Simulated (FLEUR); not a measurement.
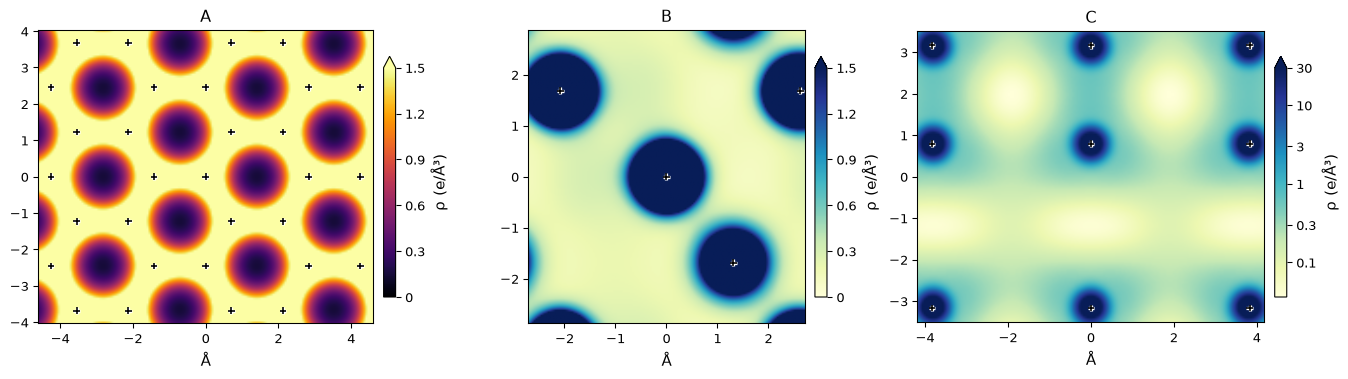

The total electron density of 3 systems, each on a plane through atoms (crosses mark nuclei in the plane).

The calculation used Kohn-Sham DFT of a periodic cell, r2SCAN, all-electron in FLEUR.

System 1: Ti2O, the (110) plane of the conventional cell. Space group P-3m1.

```
CELL_PARAMETERS angstrom
2.91940 0.00000 0.00000
-1.45970 2.52827 0.00000
0.00000 0.00000 4.71300
ATOMIC_POSITIONS crystal
Ti 0.33333 0.66667 0.72126
Ti 0.66667 0.33333 0.27874
O 0.00000 0.00000 0.00000
```

System 2: Si, the (100) plane of the conventional cell. Space group P6₃/mmc; a structure from a database of computed crystals, not necessarily the ambient phase.

```yaml
crystal:
  lattice:
    - [3.83132, 0.00000, 0.00000]
    - [-1.91566, 3.31802, 0.00000]
    - [0.00000, 0.00000, 6.33262]
  atoms:
    - { symbol: Si, position: [0.66667, 0.33333, 0.93699] }
    - { symbol: Si, position: [0.33333, 0.66667, 0.43699] }
    - { symbol: Si, position: [0.66667, 0.33333, 0.56301] }
    - { symbol: Si, position: [0.33333, 0.66667, 0.06301] }
```

System 3: C, the (001) plane of the conventional cell. Space group C2/m; a structure from a database of computed crystals, not necessarily the ambient phase.

```yaml
crystal:
  lattice:
    - [4.25464, 0.00000, 0.00000]
    - [0.00000, 2.45656, 0.00000]
    - [-1.37907, 0.00000, 3.50283]
  atoms:
    - { symbol: C, position: [0.16664, 0.00000, 0.99991] }
    - { symbol: C, position: [0.66664, 0.50000, 0.99991] }
    - { symbol: C, position: [0.33336, 0.50000, 0.00009] }
    - { symbol: C, position: [0.83336, 0.00000, 0.00009] }
```

Which map belongs to which system?

Panel A is system 3, C: the plane holds C. C–C (1.42 Å): ρ is about 2.1 e/Å³ halfway. Panel B is system 1, Ti2O: the plane holds Ti and O. Ti–O (2.14 Å): ρ at the midpoint is about 0.42 e/Å³. Panel C is system 2, Si: the plane holds Si. Si–Si (2.37 Å): the density is about 0.57 e/Å³ at the midpoint.

Cost: 3 timed runs behind this (r2SCAN band structure; inputs of 2 to 4 atoms) took 61 s to 4.7 min of wall time each, on 1 to 4 threads or MPI ranks of Arm Neoverse V2. Launch command of the longest: `inpgen -f crystal.txt -profile fastHighL; fleur_MPI; fleur_MPI (bands)`. The hosts were shared with other jobs, which can slow a run.
